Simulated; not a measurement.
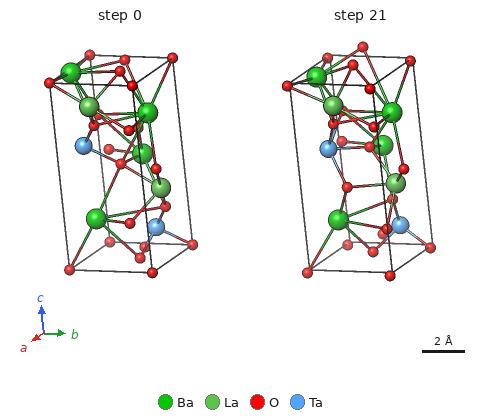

The structure of a defect cell of composition Ba2LaTaO6 before (left) and after (right) a relaxation, at one scale.

Style: ball-and-stick. Shown: the cell of the calculation, reduced to other axes (origin shifted), slightly off an axis. Lengths and directions refer to the drawn axes.

Computed with DFT PBEsol, scalar-relativistic, plane waves, PAW. Settings: plane-wave cutoff 420 eV; k-point mesh 2 × 2 × 2; occupations gaussian; smearing width 0.02 eV; no spin polarisation; atoms relaxed in a fixed cell; force threshold 0.03 eV/Å; at most 40 steps.

Summarise the run.

Answer. After 18 accepted moves (21 points after the start) the energy has fallen by 6.102 eV per cell of the calculation. Largest force component: 3.5 eV/Å at the start, 0.027 eV/Å at the end. The line search rejected the trial steps at points 11, 17 of the run, counted from 0. 1 step only repeated the SCF at the same geometry. The atom that moves furthest is an O atom (1.51 Å roughly along [3 −1 −1]). By element the largest moves are O 1.51 Å, Ba 0.41 Å, La 0.37 Å, Ta 0.29 Å. The cell doesn't change. Some distances before and after: Ba–O 2.672 → 4.119 Å, Ba–O 3.131 → 4.272 Å, La–O 3.338 → 2.240 Å, La–O 2.730 → 3.756 Å. New near contacts form: La–O (3.34 → 2.24 Å), O–Ta (2.80 → 1.99 Å). Near contacts open: Ba–O (2.67 → 4.12 Å), Ba–O (3.13 → 4.27 Å), La–O (2.73 → 3.76 Å). Bond angles that change, for instance: Ba–O–Ba 82.3° → 149.5°, La–O–Ta 159.0° → 109.3°, O–Ta–O 89.8° → 136.4°. Cost: 120 s on 8 threads of Arm Neoverse N1 (shared host), peak memory 1.6 GiB.

Limits of the set-up: the periodic images lie only 6.1 Å apart, so the values are limited by the cell's size.
